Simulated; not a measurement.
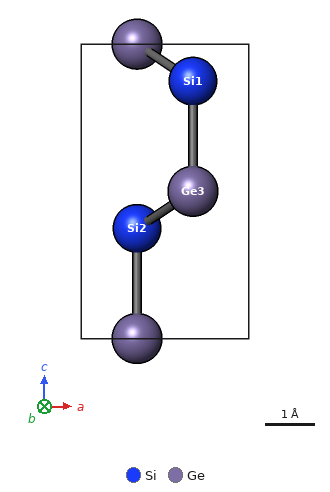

**Figure 1.** The input geometry (ball-and-stick view of the cell of the calculation, along the b axis; atoms are numbered from 1 in the order of the input). An atom can appear more than once, as a periodic image. Near neighbours in the periodic cell (some may lie outside the picture): Si has 4 Ge at 2.28 to 2.44 Å; Ge has 4 Si at 2.28 to 2.44 Å.

## Single-point calculation, with input and output: GeSi

The run: single-point calculation of GeSi (P6₃mc, 4 atoms in the cell). Method and program: DFT PBEsol, scalar-relativistic, plane waves, PAW, no spin polarisation.

The structure derives from a Materials Project entry. It belongs to a series of runs on one base structure; here: ratio of the length along z to the lengths across it x 0.92, volume and fractional coordinates fixed. Figures and captions count atoms from 1; the log counts them from 0 in places.

Input:
```yaml
crystal:
  lattice:
    - [4.0144932713, 0.0, 0.0]
    - [-2.0072466356, 3.4766531563, 0.0]
    - [0.0, 0.0, 6.1019828729]
  atoms:
    - { symbol: Si, position: [0.6666666667, 0.3333333333, 0.874607] }
    - { symbol: Si, position: [0.3333333333, 0.6666666667, 0.374607] }
    - { symbol: Ge, position: [0.6666666667, 0.3333333333, 0.500392] }
    - { symbol: Ge, position: [0.3333333333, 0.6666666667, 0.000392] }
basis:
  ecutwfc: 420
kpoints:
  mp_grid: { grid: [12, 12, 6] }
hamiltonian:
  xc: pbesol
scf:
  occupations: { method: gaussian, width: 0.03 }
output:
  forces: true
  stress: true
  eigenvalues: true
  write_density: true
  write_potential: true
  elf: true
  volumetric_format: npy
```

Hardware: 1 thread of Intel Xeon @ 2.70GHz, 189 GiB of memory available, shared host.

Launched with:
```bash
dft run input.yaml --threads 1 --pin off --max-ram 2560MiB --backend cpu --events-out ev --progress --plain --runs-dir out
```

Output:
```
Engine: dft, x86_64-unknown-linux-gnu
Pseudopotentials: kind: paw
Pseudopotential: Si, paw, valence charge 4, recommended cutoff 420 eV (normal), Si.paw
Pseudopotential: Ge, paw, valence charge 14, recommended cutoff 420 eV (normal), Ge.paw
Functional definition: PBEsol
  exchange = pbesol_x
  correlation = pbesol_c
Crystal: 4 atoms, lattice volume = 85.165 Å³
Basis set: ecut = 420 eV, 1677 PW (Γ), exchange–correlation on 54×54×90 points (8 copies of the dense FFT grid, shifted against one another)
Bands: 22, of which v1, the nominal top of the filled ones, is band 18 counted from 1 (17 counted from 0)
Symmetry: 12 space group operations
Space group: P63mc (ITA 186), of the structure as read, at distance tolerance 4.4e-5 Å
k-points: 76 of 864 (time reversal used)
Non-local potential: Si, projectors of the file, l = 0: 2, l = 1: 2, l = 2: 2
Non-local potential: Ge, projectors of the file, l = 0: 2, l = 1: 2, l = 2: 3, l = 3: 1
PAW form: soft (Blöchl's): semilocal exchange-correlation on the pseudo side does not see the compensation charge
PAW frozen core: Si, regenerated for the run's functional, and the local potential with it (the file was generated under x = pbe(κ = 0.804, μ = 0.2195149727645171), c = pbe(β = 0.06672455060314922))
PAW frozen core: Ge, regenerated for the run's functional, and the local potential with it (the file was generated under x = pbe(κ = 0.804, μ = 0.2195149727645171), c = pbe(β = 0.06672455060314922))
PAW one-centre angular grid: Si, 110 points (default); XC on 64 Gauss nodes
PAW one-centre angular grid: Ge, 590 points (default); XC on 64 Gauss nodes
Initial density: superposition of atomic densities (neutral atoms: chi_scale 0, normalization atom), corrected by the library's trained network
Initial wavefunctions: pseudopotential atomic-orbital guess
Functional: x = pbesol(κ = 0.804, μ = 0.12345679012345678), c = pbesol(β = 0.046)
SCF iter   1: F=—  HF=-9749.602162 eV  |F-HF|=—  |Δ(HF+E_count)|=         —  Δρ=2.23e-3  dr2=5.00e-3  ethr=1.77e-3  ⟨swp⟩=6.2  Hψ=8152  notcnv=0
preconditioner: auto → Resta (q_TF=auto, 2.364 Å⁻¹)  ε∞=5.0  [insulator: Δε(μ)=0.062 eV  Ē_g=8.003 eV  σ=0.030 eV  W_gap=0.80  n_scr=22 (ndim 8)  ℏωp=16.1 eV  f_vac=0.019  D(μ)=0.19/eV (n_scr^D=0)  ε∞_Penn≈5.0]
SCF iter   2: F=—  HF=-9749.599534 eV  |F-HF|=—  |Δ(HF+E_count)|=   2.63e-3  Δρ=1.33e-3  dr2=1.65e-3  ethr=1.39e-5  ⟨swp⟩=2.6  Hψ=3548  notcnv=0
SCF iter   3: F=—  HF=-9749.599259 eV  |F-HF|=—  |Δ(HF+E_count)|=   2.74e-4  Δρ=5.51e-4  dr2=1.14e-4  ethr=4.59e-6  ⟨swp⟩=2.0  Hψ=3040  notcnv=0
SCF iter   4: F=—  HF=-9749.599114 eV  |F-HF|=—  |Δ(HF+E_count)|=   1.45e-4  Δρ=1.90e-4  dr2=3.18e-5  ethr=3.15e-7  ⟨swp⟩=2.1  Hψ=2647  notcnv=0
SCF iter   5: F=—  HF=-9749.599081 eV  |F-HF|=—  |Δ(HF+E_count)|=   3.35e-5  Δρ=6.43e-5  dr2=4.51e-6  ethr=8.83e-8  ⟨swp⟩=2.1  Hψ=2943  notcnv=0
SCF iter   6: F=—  HF=-9749.599081 eV  |F-HF|=—  |Δ(HF+E_count)|=   6.66e-7  Δρ=1.97e-5  dr2=3.21e-7  ethr=1.25e-8  ⟨swp⟩=2.0  Hψ=3040  notcnv=0
SCF iter   7: F=-9749.599082 eV  HF=-9749.599082 eV  |F-HF|=1.29e-8  |Δ(HF+E_count)|=   2.20e-7  Δρ=6.18e-6  dr2=1.84e-8  ethr=2.78e-10  ⟨swp⟩=9.0  Hψ=12683  notcnv=0
SCF 1 converged in 7 iterations: F = -9749.599082 eV  dr2 = 1.84e-8
  greatest PAW one-centre occupation: 0.998 electrons in one spin orbital (limit 2), on the Ge atom at site 3 (counted from 0), in its partial waves of l = 2
```

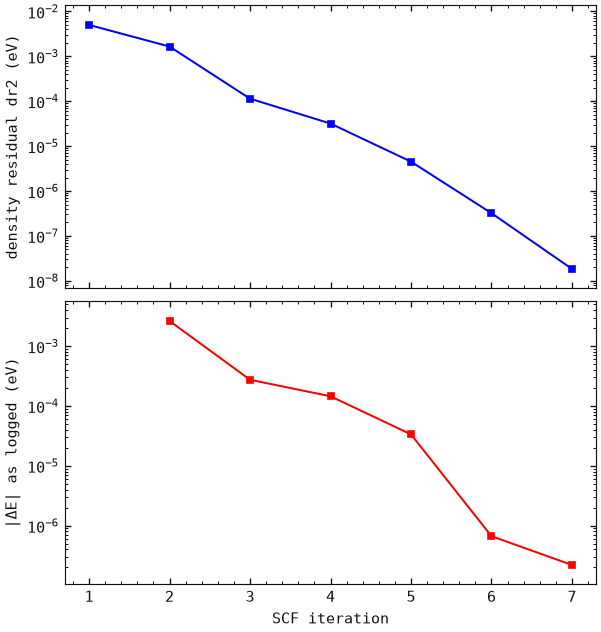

**Figure 2.** Convergence of the self-consistent field: density residual dr2 and size of the energy change against the SCF iteration. The residual falls at every step.

```
SCF converged after 7 iterations
Free energy (F): -9749.599082 eV
Harris-Foulkes:  -9749.599082 eV  (|F-HF|=1.29e-8)
Internal energy: -9749.599003 eV  (E = F + TS)
E sigma→0 (E₀):  -9749.599042 eV
Entropy (-TS):   -0.000079 eV (-0.020 meV/atom)
Fermi energy:    7.545389 eV
--- Per-component energies (eV) ---
  E_band       = -306.476326
  E_kinetic    = 304.087279
  E_local      = -5315.039175  (includes V_loc(G=0)·N_el)
  E_nonlocal   = 893.382804
  E_hartree    = 2333.946378
  E_xc         = -259.487598
  E_vxc        = -223.404950  (∫ρ·V_xc dr)
  E_paw        = -4956.965052  (= ΣΔE_a)
  E_vpaw       = -633.404780  (= ΣTr[D̂ρ^β])
  E_aug_tail   = 0.000590  (compensation charges beyond the density's cutoff)
  E_ewald      = -2751.423223
  E_core_change = 1.898994  (= ΣΔE_core)
  E_smearing   = -0.000079  (= −TS)
  E_closure    = -0.000000  (closes the sum)
  Σ components = -9749.599082   (vs F -9749.599082, Δ=0.00e0)
--- Forces (eV/Å), atoms counted from 1 ---
  atom   1  Si    -0.00000000    -0.00000000     1.06654286
  atom   2  Si    -0.00000000     0.00000000     1.06654286
  atom   3  Ge     0.00000000    -0.00000000    -1.06653918
  atom   4  Ge     0.00000000     0.00000000    -1.06653918
  max |Σ_I F_I| component: 7.36e-6 eV/Å
--- Stress (GPa, compression-positive) ---
       -5.472353      -0.000000       0.000000
       -0.000000      -5.472353       0.000000
        0.000000      -0.000000      13.357509
  P = ⅓ Tr σ = 0.8043 GPa (8.043 kbar)
--- Band table (eV; the first three rows and the last of 76) ---
  k-point 0: bands = ["-16.9627", "-16.9606", "-16.9492", "-16.9492", "-16.9461", "-16.9461", "-16.9271", "-16.9271", "-16.9205", "-16.9205", "-5.0700", "-2.3224", "-0.0698", "5.5937", "5.5937", "7.1735", "7.3072", "7.6652", "7.6652", "9.1550", "9.1702", "9.1702"]
  k-point 1: bands = ["-16.9625", "-16.9607", "-16.9490", "-16.9490", "-16.9464", "-16.9464", "-16.9266", "-16.9266", "-16.9209", "-16.9209", "-4.9690", "-2.7669", "0.5517", "5.6817", "5.6817", "6.4143", "7.2928", "7.3958", "7.3958", "9.4001", "9.4001", "9.4935"]
  k-point 2: bands = ["-16.9621", "-16.9610", "-16.9486", "-16.9486", "-16.9471", "-16.9471", "-16.9253", "-16.9253", "-16.9220", "-16.9220", "-4.6680", "-3.5138", "1.8205", "4.8987", "5.9404", "5.9404", "6.8694", "6.8694", "7.6506", "8.9974", "9.8731", "9.8731"]
  k-point 75: bands = ["-16.9595", "-16.9595", "-16.9456", "-16.9456", "-16.9438", "-16.9438", "-16.9243", "-16.9243", "-16.9239", "-16.9239", "-2.0794", "-2.0794", "-0.1072", "-0.1072", "3.1694", "3.1694", "5.7932", "5.7932", "9.4004", "9.4004", "11.8413", "11.8413"]
```

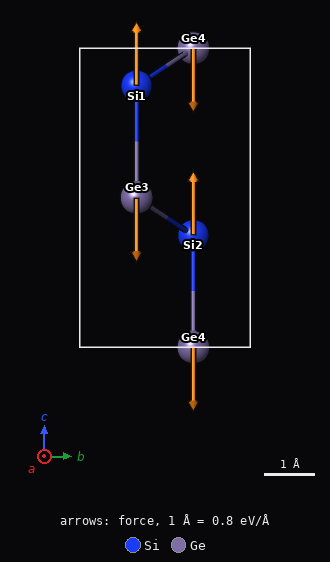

**Figure 3.** Forces on the atoms as orange arrows (ball-and-stick view of the cell of the calculation, along the a axis; atoms are numbered from 1 in the order of the input). The largest act on Si1, Si2 (1.07 eV/Å); Ge3, Ge4 (1.07 eV/Å). The geometry is not a stationary point of this energy.

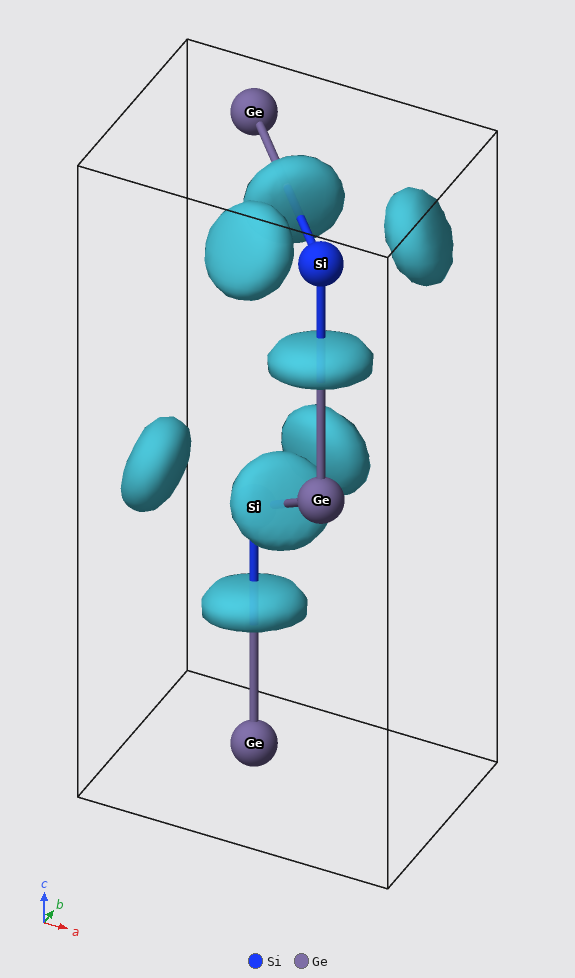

**Figure 4.** Isosurface of the ELF at 0.85 (cyan), seen at an oblique angle. Only the valence region is drawn (cores and ρ < 0.01 e/Å³ removed). Sticks mark near contacts. The outline is the cell set on symmetry axes. Values along some short contacts: Si–Ge (2.28 Å): the ELF peaks at about 0.95 between the atoms, which marks localised, shared-pair bonding. In a PAW calculation such maps are meaningful between the atoms, not at the nuclei.

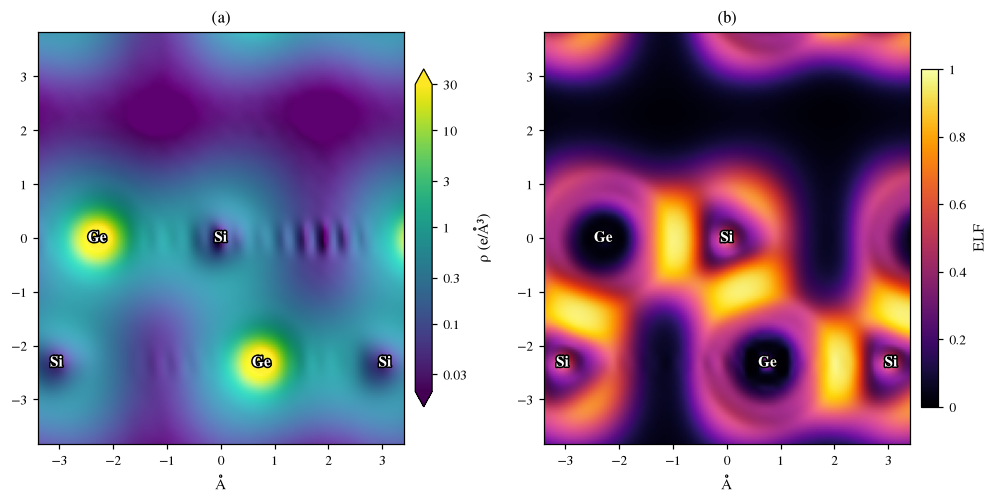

**Figure 5.** (a) valence electron density; (b) electron localisation function on the (110) plane of the conventional cell. The section cuts through Si and Ge sites. Si–Ge (2.28 Å): ρ is about 0.62 e/Å³ halfway; the ELF peaks at about 0.95 between the atoms (a covalent bond). Si–Ge (2.44 Å): the density is about 0.51 e/Å³ at the midpoint; the ELF peaks at about 0.90 between the atoms, which marks a covalent bond. Away from the nuclei the density in this plane falls to 0.01 e/Å³ at its lowest.

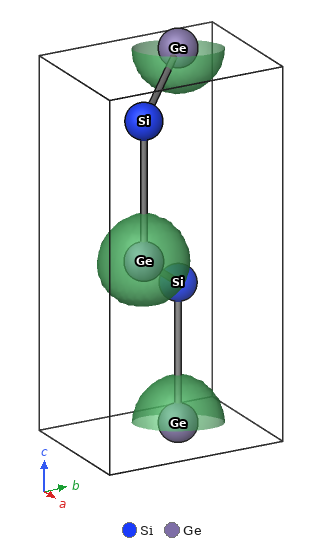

**Figure 6.** Isosurface of the valence pseudo-density at 1 e/Å³ (green), seen slightly off an axis. Sticks mark near contacts. The outline is the cell set on symmetry axes. At this value the density breaks into separate islands; it holds about 55 % of the electrons treated as valence (semicore included). It is pinched off along the Si–Ge (2.28 Å) and Si–Ge (2.44 Å) contacts. On the grid the lowest density along these lines, outside the cores, is 0.57 e/Å³ (Si–Ge, 2.28 Å) and 0.5 e/Å³ (Si–Ge, 2.44 Å).

Summary:

```tsv
quantity	value
outcome	converged
space group (tolerance 0.01 Å)	P6₃mc (186)
electrons treated	36
free energy	−9749.5991 eV
Fermi energy	7.545 eV
gap on the k-point mesh	none (metallic)
pressure	0.80 GPa
largest force (length of the vector)	1.067 eV/Å
wall time	17 s
peak memory	0.42 GiB
```
